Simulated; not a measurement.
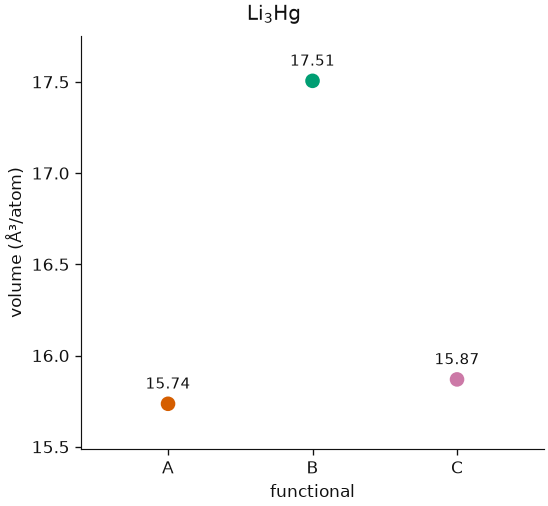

The figure shows the volume by functional for Li₃Hg, space group Fm-3m (No. 225). The labels are replaced by letters. In alphabetical order the cases are: LDA; PBE; PBE+D3(BJ).

Cell as given: a = 4.639 Å, b = 4.639 Å, c = 4.639 Å, α = 60.00°, β = 60.00°, γ = 60.00°; 4 atoms.

Computed with an electronic-structure code: volume and cell lengths of one structure relaxed by several density functionals; plane waves with PAW datasets, Γ-centred k mesh. All runs: no spin polarisation.

```
       setting     value
   occupations  Gaussian
smearing width    0.1 eV
```

The space group named is that of the starting cell.

Which letter stands for which functional?

Answer. A: LDA (15.7 Å³/atom); B: PBE (17.5 Å³/atom); C: PBE+D3(BJ) (15.9 Å³/atom).

Run times: 3 of the runs behind this (inputs of 4 atoms) took 20 to 26 s of wall time each, on one thread of Arm Neoverse V1. The hosts were shared, so the times are rough. The program was a development build.
